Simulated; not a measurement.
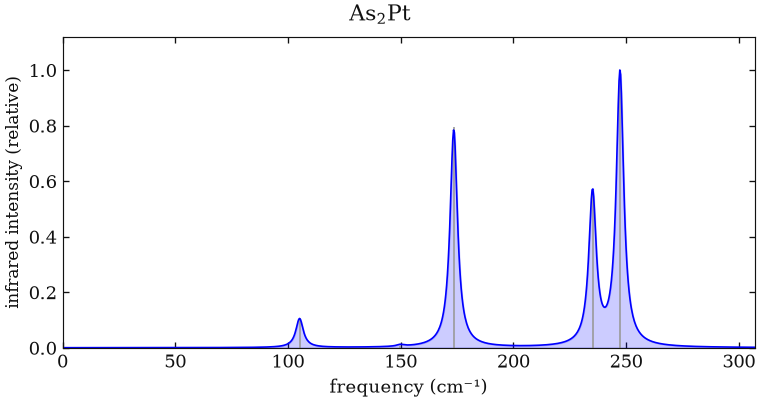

The plot gives the computed infrared spectrum of the zone-centre phonons for As₂Pt, space group Pa-3 (No. 205). Lines are broadened by Lorentzians of 4 cm⁻¹ full width; the spectrum is scaled to its strongest line. These are zero-field (TO) frequencies; inactive modes don't show.

The given structure:
```
CELL_PARAMETERS angstrom
5.98053 0.00000 0.00000
0.00000 5.98053 0.00000
0.00000 0.00000 5.98053
ATOMIC_POSITIONS crystal
As 0.38314 0.38314 0.38314
As 0.11686 0.61686 0.88314
As 0.88314 0.11686 0.61686
As 0.61686 0.88314 0.11686
As 0.61686 0.61686 0.61686
As 0.88314 0.38314 0.11686
As 0.11686 0.88314 0.38314
As 0.38314 0.11686 0.88314
Pt 0.00000 0.00000 0.00000
Pt 0.50000 0.00000 0.50000
Pt 0.50000 0.50000 0.00000
Pt 0.00000 0.50000 0.50000
```

How it was computed, with an electronic-structure code: perturbation theory at the zone centre of a relaxed insulator, optical modes (intensities summed over a level), dielectric tensors and Born charges, a negative frequency is imaginary, spin-unpolarised plane waves. Level: PBEsol.

- periodic directions: 3
- potentials: PAW
- wave cutoff: 420 eV
- k mesh: 4×4×4

Which are the strongest infrared lines?

The strongest infrared line is at 247.3 cm⁻¹, followed by 173.5 (80 % of it), 235.1 (56 % of it) and 105.1 (11 % of it).

Limits of the calculation: response not fully shown to be converged on the k mesh.

The computed values:

```tsv
frequency (cm⁻¹)	degeneracy	infrared ((debye/Å)²/amu)
100.6	1	0
105.1	3	2.48
113.7	2	0
149.8	3	0.148
167.2	1	0
173.5	3	18.6
204.0	2	0
212.9	3	0
235.1	3	13
243.2	2	0
247.3	3	23.4
255.4	3	0
267.4	1	0
281.4	3	0
```

Timing: the PBEsol phonon run behind this took 3.7 min of wall time on 4 threads of Arm Neoverse V2, with a peak memory of 3.7 GiB. The command was `dft run input.yaml --threads 4 --pin off --max-ram 7372MiB --backend cpu --events-out ev --progress --plain --runs-dir out`. The host was shared, so the time is rough. The program was a development build.
